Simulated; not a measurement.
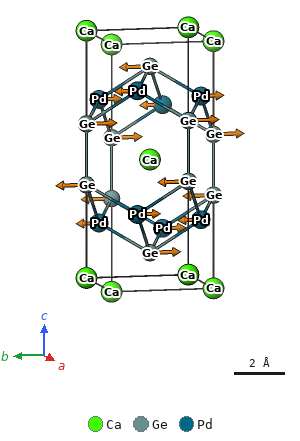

Normal modes of solid CaGe2Pd2, space group I4/mmm (No. 139), at the zone centre. The optical levels lie at 80 (×2), 111, 144 (×2), 158, 191, 210 (×2), 212 (×2), 235 cm⁻¹. One mode is drawn. The orange arrows give the relative displacements of the atoms. Style: ball-and-stick. Shown: the conventional cell (2 times the calculation's cell), from a free direction. Lengths and directions refer to the drawn axes. Only the shorter bonds are drawn.

All numbers below come from DFT PBEsol, scalar-relativistic, plane waves, PAW. Set-up: plane-wave cutoff 420 eV; k-point mesh 12 × 12 × 12; occupations fermi dirac; smearing width 0.15 eV; no spin polarisation.

The frequencies depend somewhat on the k-mesh and the smearing.

Q: Which of these frequencies is the drawn mode's?

A: The level at 212 cm⁻¹. This is the E_g mode (doubly degenerate; one member of the set is drawn), optical level 7 of 8, counted from below, Raman-active by symmetry. The Ca atoms stay at rest; all motion is along b; atoms of one kind move against one another, with no net shift of any sublattice; the kinetic energy is shared as Ge 61 %, Pd 39 %.

Time and hardware: the PBEsol phonon run behind this took 7.6 min of wall time on 2 threads of Intel Xeon Platinum 8223CL (Skylake/Cascade Lake), with a peak memory of 3.4 GiB. The command was `dft run input.yaml --threads 2 --pin off --max-ram 7168MiB --backend cpu --events-out ev --progress --plain --runs-dir out`. The host was shared, and the program was a development build.
